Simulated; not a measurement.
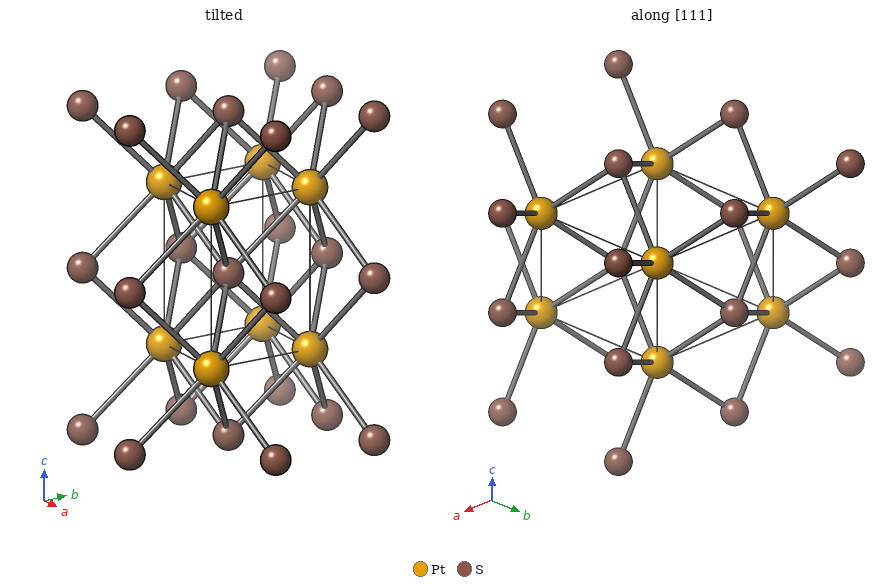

Structure drawing (ball-and-stick), viewed slightly off an axis and along [111]. Thin lines show the conventional unit cell, with boundary atoms drawn in all their periodic places. Some neighbours outside the box are added.

- The stoichiometry is PtS.
- The symmetry is that of P-6m2 (No. 187), on a primitive hexagonal lattice.
- Type of structure: tungsten carbide (WC) type.
- Atoms per cell: 2 (1 Pt, 1 S).
- The Pt atoms are each bonded to six S in a trigonal prismatic arrangement. Each S has six Pt in a trigonal prismatic arrangement.
- The bonds build a three-dimensional framework.

The starting point was a structure listed in the Materials Project, with elements exchanged, so it need not be a known form of the compound. The cell was then strained or its atoms displaced on purpose. It was the input of a calculation with the program.

At this level of theory the cell isn't at rest (compressed, at 31 GPa), so its distances can differ from those at equilibrium, the more so the softer the solid.

The PBEsol single point behind this (2 atoms in its input) needed 8.3 s on one thread (processor not recorded). Command: `dft run input.yaml --threads 1 --pin off --max-ram 1331MiB --backend cpu --events-out ev --progress --plain --runs-dir out`. The program was a development build.
